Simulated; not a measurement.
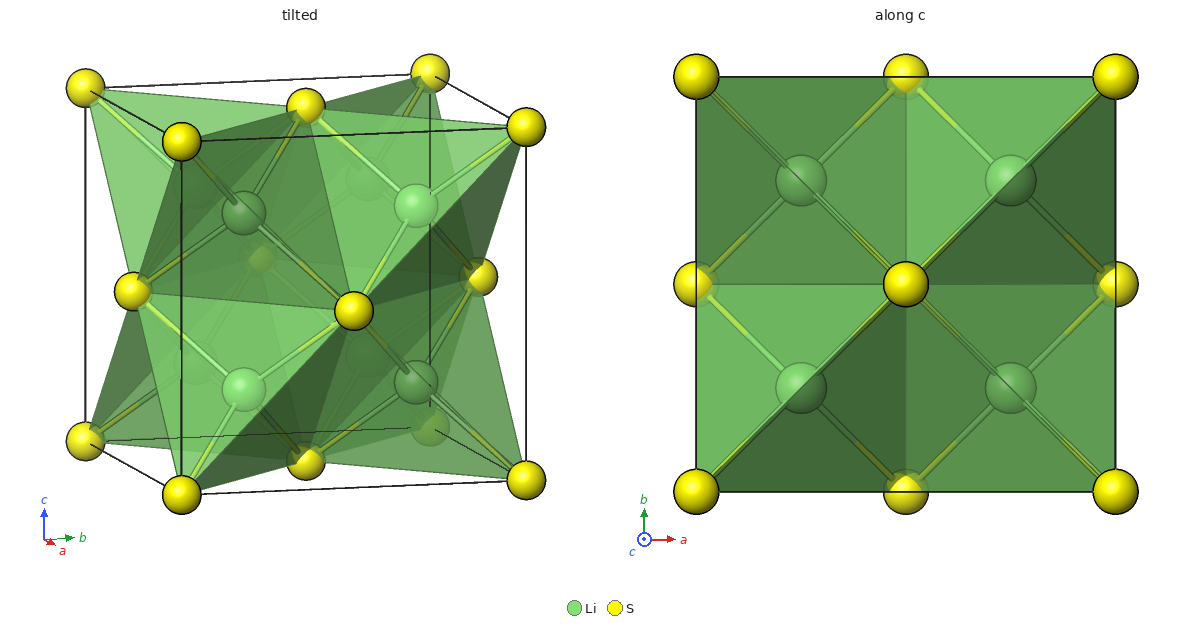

Crystal structure, polyhedral style, seen slightly off an axis and along the c axis. Atoms at the boundary of the drawn cell (a repeat of the simulation cell) (the box) are drawn once for each face, edge or corner they touch.

Li₂S, a = 5.749 Å, b = 5.691 Å, c = 5.691 Å, α = 90.00°, β = 90.00°, γ = 90.00°. Strictly the space group is I4/mmm (No. 139, within 0.01 Å). It is a distorted form of a face-centred cubic structure, space group Fm-3m (No. 225) within 0.25 Å: antifluorite. The model was built from a structure as deposited in the Crystallography Open Database. The cell was then strained or its atoms displaced on purpose. The program was used for an electronic-structure calculation on it.

This one geometry was computed with an electronic-structure code (DFT, plane waves, PAW) at three levels of theory: PBE, HSE06 and r2SCAN. It was relaxed with r2SCAN and then strained.

> How does the band gap change with the level of theory?

PBE: a gap of 3.37 eV, indirect; r2SCAN: a gap of 3.85 eV, indirect; HSE06: a gap of 4.32 eV, indirect.

> Collect the results in a table.

| level | cutoff (eV) | k-mesh of the run's cell | gap (eV) | pressure (GPa) |
| --- | --- | --- | --- | --- |
| PBE | 420 | 8×8×8 | 3.37 | -0.1 |
| HSE06 | 420 | 6×6×6 | 4.32 | -0.8 |
| r2SCAN | 500 | 8×8×8 | 3.85 | -0.4 |

Gaps are taken on the k-mesh or band path of each run.

Wall-clock times with 3 atoms in the input: PBE single point, 1.1 s; r2SCAN single point, 2.7 s; HSE06 single point, 40 s. They ran on 4 threads of Arm Neoverse N1. Launch command: `dft run input.yaml --threads 4 --pin off --max-ram 3686MiB --backend cpu --events-out ev --progress --plain --runs-dir out`. This isn't a like-for-like benchmark. The hosts were shared, so the times are rough. The program was a development build.
